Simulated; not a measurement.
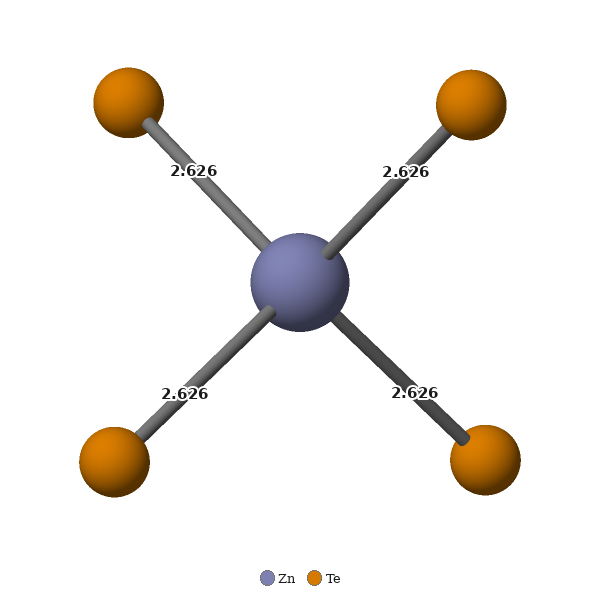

The surroundings of site Zn1 (at 0.000, 0.000, 0.000) in ZnTe (F-43m), with bond lengths in Å.

Source of the atomic positions: the geometry relaxed with the program, DFT PBEsol, scalar-relativistic, plane waves, PAW.

```
Zn Te
1.0
     6.06517    0.00000    0.00000
     0.00000    6.06517    0.00000
     0.00000    0.00000    6.06517
Zn Te
4 4
Direct
  0.00000 0.00000 0.00000
  0.00000 0.50000 0.50000
  0.50000 0.00000 0.50000
  0.50000 0.50000 0.00000
  0.25000 0.25000 0.75000
  0.25000 0.75000 0.25000
  0.75000 0.25000 0.25000
  0.75000 0.75000 0.75000
```

Bond valence s = exp((R0 − d)/b), R0 fitted to published crystal structures with b = 0.37 Å; R0 in Å: Zn2+–Te 2.430.

Q: Calculate the bond-valence sum of Zn1 from the bonds drawn.

A: 4 × 0.589 = 2.36 v.u., against a formal valence of 2: overbonded (bonds short for this ion) by 0.36.

Q: And over the whole structure?

A:
| site | x, y, z | formal valence | bond-valence sum | difference |
| --- | --- | --- | --- | --- |
| Zn1 | 0.000, 0.000, 0.000 | +2 | 2.35 | 0.35 |
| Te1 | 0.250, 0.250, 0.750 | −2 | 2.35 | 0.35 |

These sums include all anions within 5 Å. The global instability index (root mean square of the differences over all atoms) is 0.35 v.u.: above 0.2, which by the usual rule of thumb marks a strained structure, or a parameter that doesn't suit the bond.

A run of the PBEsol cell relaxation behind this (2 atoms in its input) took 8.3 s of wall time on one thread of Intel Xeon Platinum 8581C (Emerald Rapids), with a peak memory of 0.42 GiB. Command: `dft run input.yaml --threads 1 --pin off --max-ram 2560MiB --backend cpu --events-out ev --progress --plain --runs-dir out`. The host was shared, so the time is rough. The program was a development build.
